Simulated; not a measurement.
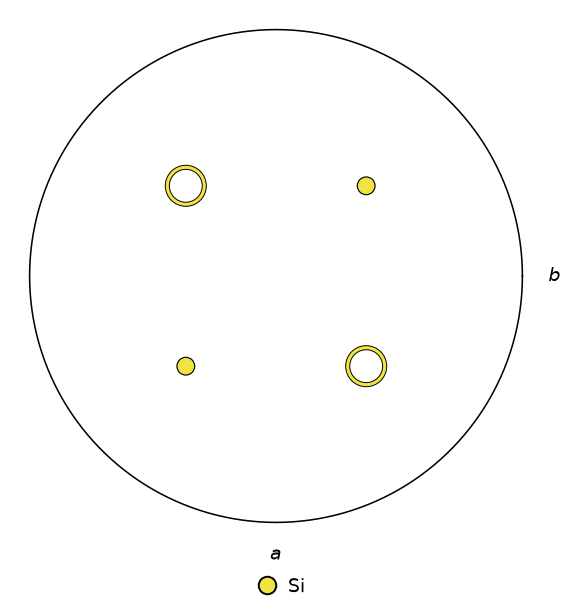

Directions from one silicon atom at (3/4, 1/4, 1/4) to its bonded neighbours, in stereographic projection down c (filled: above the plane of the page or in it, open: below). Crystal: Si, the input geometry of an electronic-structure calculation (not necessarily at equilibrium). The drawing is computed from the coordinates (standard cell, symmetry found to 0.002 Å).

Neighbours are counted up to 2.58 Å for Si.

```
CELL_PARAMETERS angstrom
5.47009 0.00000 0.00000
0.00000 5.47009 0.00000
0.00000 0.00000 5.47009
ATOMIC_POSITIONS crystal
Si 0.75000 0.25000 0.25000
Si 0.50000 0.00000 0.00000
Si 0.75000 0.75000 0.75000
Si 0.50000 0.50000 0.50000
Si 0.25000 0.25000 0.75000
Si 0.00000 0.00000 0.50000
Si 0.25000 0.75000 0.25000
Si 0.00000 0.50000 0.00000
```

How many neighbours are there, and at what angles?

4: 4 Si at 2.37 Å. Angles between bonds: 109° (6×).

What is the site's symmetry in the crystal?

Point group -43m (Td), order 24: three −4 axes, four threefold axes, six mirror planes. In Fd-3m (No. 227, origin choice 1) this is Wyckoff position 8b.

A run of the PBE single point behind this (16 atoms in its input) took 0.76 s on 4 threads of Arm Neoverse V2, with a peak memory of 0.59 GiB. Command: `dft run input.yaml --threads 4 --pin off --max-ram 8192MiB --backend cpu --events-out ev --progress --plain --runs-dir out`. The host was shared, so the time is rough. The program was a development build.
